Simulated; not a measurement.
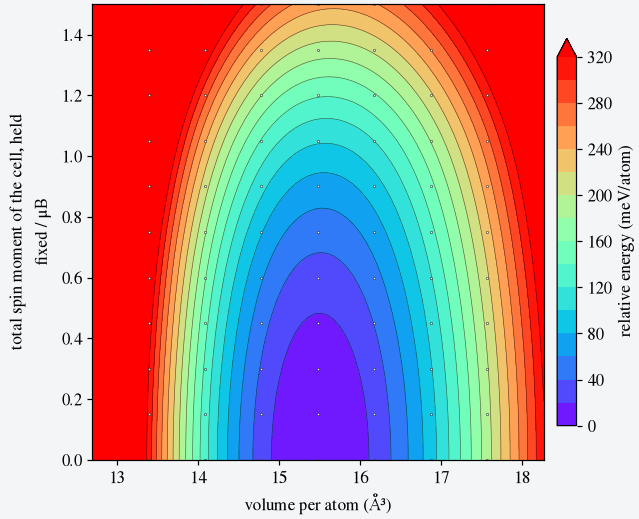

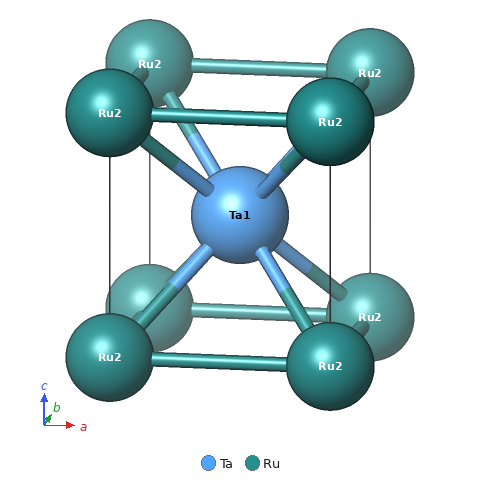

Energy landscape of TaRu (P4/mmm, No. 123; 2 atoms in the cell). 
- The energy is mapped over volume and a fixed ferromagnetic moment.
- The first coordinate is: volume per atom; the second: total spin moment of the cell, held fixed.
- Nothing is relaxed (shape and fractional coordinates fixed).
- Grid: 9 × 11 points.
- Points are written as (first, second).
- Energies are in meV/atom, from the lowest grid point.
- The moment is held fixed and parallel; antiferromagnetic orders weren't tried.
- Theory: DFT PBEsol, scalar-relativistic, plane waves, PAW. Settings: cutoff 420 eV, k-mesh 16×16×14 in the order of the run's cell vectors, gaussian smearing 0.15 eV.

The picture shows filled contours, dots at the grid points, one colour for all values above the top of the scale. Between grid points the surface is interpolated. The second picture is the structure at the lowest point.

### Where are the wells?

The lowest grid point is at (15.48 Å³, 0.00 μB). It lies on the edge of the map, which is a mirror line here (the non-magnetic state). The highest grid point, (12.70 Å³, 1.50 μB), lies 916 meV/atom above the lowest.

Grid values (meV/atom):

| second ↓, first → | 12.70 | 13.39 | 14.09 | 14.79 | 15.48 | 16.18 | 16.88 | 17.57 | 18.27 |
| --- | --- | --- | --- | --- | --- | --- | --- | --- | --- |
| 1.50 | 916 | 605 | 405 | 292 | 248 | 258 | 311 | 397 | 510 |
| 1.35 | 846 | 538 | 342 | 232 | 191 | 204 | 260 | 350 | 466 |
| 1.20 | 785 | 481 | 287 | 180 | 142 | 158 | 216 | 308 | 427 |
| 1.05 | 736 | 434 | 243 | 138 | 102 | 120 | 181 | 275 | 395 |
| 0.90 | 698 | 398 | 209 | 106 | 72 | 92 | 154 | 250 | 372 |
| 0.75 | 668 | 370 | 182 | 81 | 49 | 70 | 134 | 231 | 355 |
| 0.60 | 646 | 348 | 162 | 62 | 31 | 53 | 118 | 217 | 341 |
| 0.45 | 629 | 333 | 147 | 48 | 17 | 41 | 106 | 206 | 331 |
| 0.30 | 617 | 321 | 136 | 38 | 8 | 32 | 98 | 198 | 323 |
| 0.15 | 609 | 315 | 130 | 32 | 2 | 26 | 93 | 193 | 319 |
| 0.00 | 607 | 312 | 128 | 30 | 0 | 24 | 91 | 191 | 317 |

Time for the 99 points that were run: 20 min on 2 threads of Intel(R) Xeon(R) Platinum 8488C (Sapphire Rapids), with other jobs on the host.
